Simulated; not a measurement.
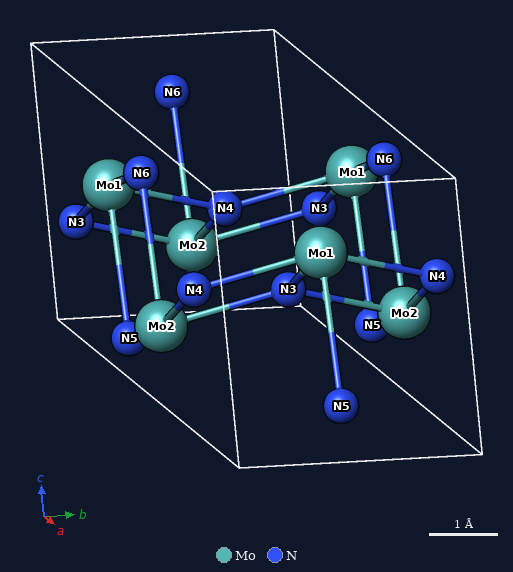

Solid MoN₂ (set up in C2/m) (coarse preliminary run), before the relaxation. The picture is a ball-and-stick view of the conventional cell (2 times the calculation's cell), seen slightly off an axis. Lengths and directions refer to the drawn axes.

All numbers below come from DFT PBEsol, scalar-relativistic, plane waves, PAW.

Input file:
```yaml
crystal:
  lattice:
    - [5.364707, -1.869004, 0.0]
    - [5.364707, 1.869004, 0.0]
    - [-1.585762, 0.0, 3.873205]
  atoms:
    - { symbol: Mo, position: [0.383154, 0.383154, 0.692157] }
    - { symbol: Mo, position: [0.616846, 0.616846, 0.307843] }
    - { symbol: "N", position: [0.166595, 0.166595, 0.44347] }
    - { symbol: "N", position: [0.833405, 0.833405, 0.55653] }
    - { symbol: "N", position: [0.415005, 0.415005, 0.155088] }
    - { symbol: "N", position: [0.584995, 0.584995, 0.844912] }
basis:
  ecutwfc: 420
kpoints:
  mp_grid: { grid: [6, 6, 6] }
hamiltonian:
  xc: pbesol
scf:
  occupations: { method: gaussian, width: 0.1 }
output:
  forces: true
  stress: true
  eigenvalues: true
relax:
  adjacent_minimum: "off"
  f_tol: 0.05
  max_steps: 80
  cell: { stress_tol: 0.5 }
```

Run as
```bash
dft run input.yaml --threads 2 --pin off --max-ram 5120MiB --backend cpu --events-out ev --progress --plain --runs-dir out
```

### Where does the relaxation end?

Over 18 accepted moves (23 points after the start) the energy falls by 56.5 meV per atom. The largest force component goes from 0.44 to 0.032 eV/Å. Pressure: −9.64 GPa at the start and 0.04 GPa at the end. The line search rejected the trial steps at points 11, 17 of the run, counted from 0. At 3 points the geometry stayed and the basis and grid were re-selected for the new cell (energy shift of 3.9 meV per atom at most each time). The largest moves relative to the cell, 0.70 Å, are those of N3 and N4. N4 goes roughly along [−1 0 3]. Largest moves by element: N 0.70 Å, Mo 0.11 Å. The volume changes by −10.8 %, with a 10.729 → 10.748 Å (+0.2 %), b 3.738 → 3.517 Å (−5.9 %), c 4.185 → 3.722 Å (−11.1 %), β 112.3° → 99.9°. Some distances before and after: Mo1–Mo2 2.834 → 3.268 Å, Mo1–N5 2.398 → 1.980 Å, Mo1–N5 (another image) 1.835 → 2.003 Å, Mo1–N4 1.967 → 1.914 Å. Among the angles between lasting bonds that change: N4–Mo2–N6 104.2° → 142.2°, N6–Mo2–N6 162.5° → 138.3°, Mo1–N5–Mo1 162.5° → 138.3°. The space group stays C2/m (No. 12).

The end point in the same view:

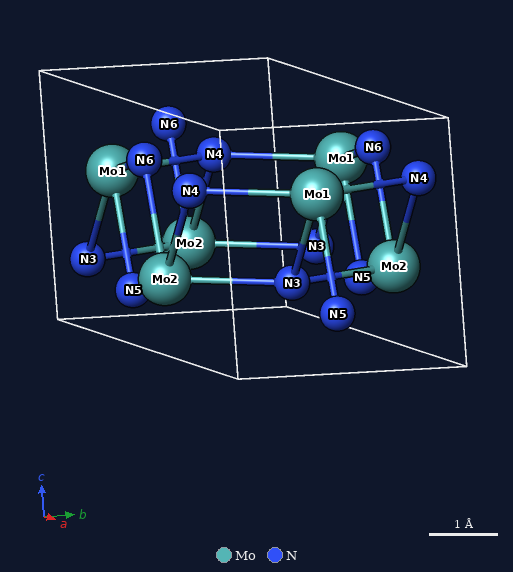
